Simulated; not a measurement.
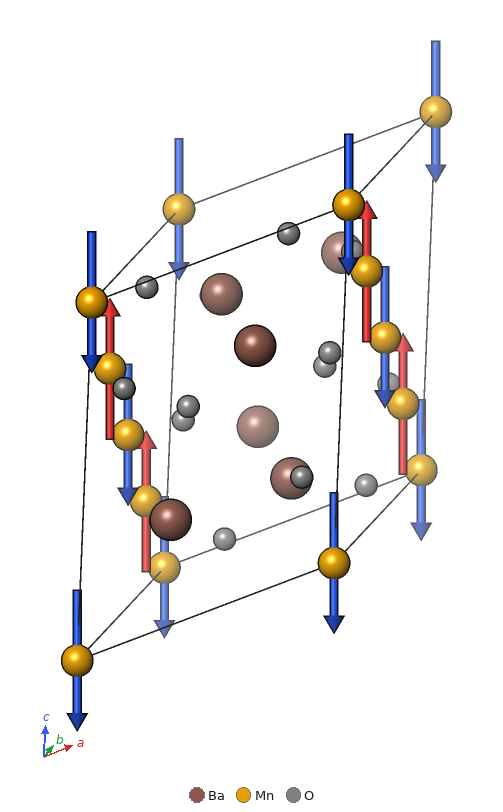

Spheres-only model, viewed slightly off an axis. The edges of the cell (the run's own, in a reduced setting) are marked. Arrows are the site magnetic moments above 0.25 μB (those induced on non-metal atoms are left out); longer means larger, and red and blue are up and down (without spin-orbit coupling the axis itself is arbitrary).

This is the lowest state found for BaMnO3. Calculation details: DFT, PAW plane waves, PBE+U; a 420 eV plane-wave basis, k-points about 0.32 Å⁻¹ apart, Fermi-Dirac smearing of 0.1 eV, U = 6.73 eV and J = 0.55 eV on Mn d, collinear spins.

Question: Which kind of magnetic order is this?

Answer: Antiferromagnetic (within this cell). Site moments: 2 Mn +2.6 μB and 2 Mn −2.6 μB. The net spin moment of the whole cell is 0.0 μB.

About the cell: it is a structure as deposited in the Crystallography Open Database, scaled to 97.4 % of the listed volume, and it is unrelaxed. A calculation with the program used it as input.

At this level of theory the cell isn't at rest (compressed, at 11 GPa and force components up to 0.9 eV/Å), so its distances can differ from those at equilibrium, the more so the softer the solid, and its magnetic state may change on relaxation.

Run time: the run behind this (20 atoms in its input) needed 51 s of wall time on 4 threads (processor not recorded). The program was a development build.
